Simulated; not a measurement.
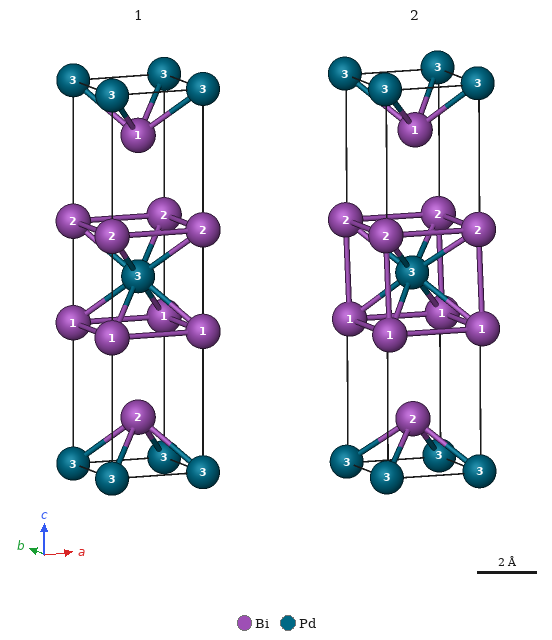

Two geometries of crystalline Bi$_{2}$Pd (built on the Bi2Pd-type type): one is the relaxed structure, the other was perturbed away from it. Style: ball-and-stick. Shown: the conventional cell (2 times the calculation's cell), slightly off an axis. Lengths and directions refer to the drawn axes.

The calculation used DFT r2SCAN, scalar-relativistic, plane waves, PAW. (plane-wave cutoff 500 eV; k-point mesh 14 × 14 × 14; occupations gaussian; smearing width 0.05 eV; no spin polarisation)

Which is the distorted one, and what does the distortion cost?

Structure 2 is the perturbed one. The cell is strained by +2.5 % in a general direction near [3 −3 −1], +1.0 % along [2 0 1], −0.2 % in a general direction near [2 3 0] (volume +3.4 %) and atoms are displaced by up to 0.09 Å (root mean square over those that move 0.08 Å) relative to the cell: Bi2 0.09 Å along [−2 0 −1], Pd3 0.06 Å along [−3 3 1]. No relaxation follows. The energy rises by 10.3 meV per atom. Pressure: −0.2 GPa before, −0.8 GPa after. The principal stresses (compression positive) are −0.1 GPa along [3 −1 2], −0.9 GPa roughly along [1 2 0], −1.5 GPa in a general direction near [2 −1 0]. The largest force is 0.22 eV/Å, on Bi2, along [1 1 2]. The forces mostly point back along the displacements (cosine −0.90). It is metallic before and after. Some distances before and after: Bi–Pd 2.970 → 2.892 to 3.140 Å, Bi–Bi 3.522 → 3.445 Å, Bi–Bi 3.383 → 3.409 to 3.432 Å. The space group (tolerance 0.01 Å) goes from I4/mmm (No. 139) to P1 (No. 1).

Wall-clock times with 3 atoms in the input: r2SCAN fixed-volume relaxation, 69 s; r2SCAN single point, 2.8 min. They ran on 4 threads of Arm Neoverse V1. Launch command: `dft run input.yaml --threads 4 --pin off --max-ram 7168MiB --backend cpu --events-out ev --progress --plain --runs-dir out`. This isn't a like-for-like benchmark. The hosts were shared, so the times are rough. The program was a development build.
